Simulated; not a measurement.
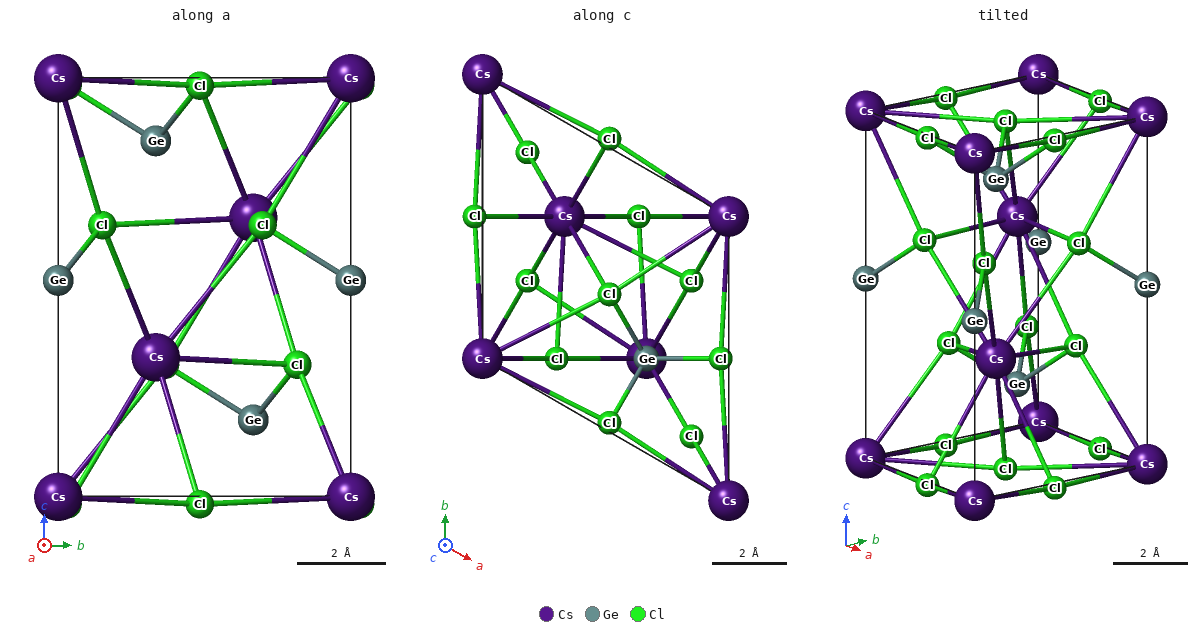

This ball-and-stick model is shown along the a axis, along the c axis and slightly off an axis. Atoms at the boundary of the conventional unit cell (the box) are drawn once for each face, edge or corner they touch.

The box has a = 7.69 Å, b = 7.69 Å, c = 9.53 Å, α = 90.00°, β = 90.00°, γ = 120.00°.

> Determine the stoichiometry.

CsGeCl$_{3}$. The cell holds 3 Cs, 3 Ge, 9 Cl, counting shared atoms by their share.

> What kind of lattice is this?

Rhombohedral (trigonal R) lattice; the crystal system is trigonal.

> Describe the environment of the Ge atoms.

Three Cl in a trigonal pyramidal arrangement at about 2.4 Å.

Origin of the cell: a structure listed in the Materials Project. Earlier steps of the study may have refined or changed the cell and positions. It went into a calculation with the program.

A run of the LDA single point behind this (5 atoms in its input) took 6.7 s on one thread of Intel Xeon at 2.5 GHz (Skylake/Cascade Lake), with a peak memory of 0.36 GiB. The host was shared, and the program was a development build.
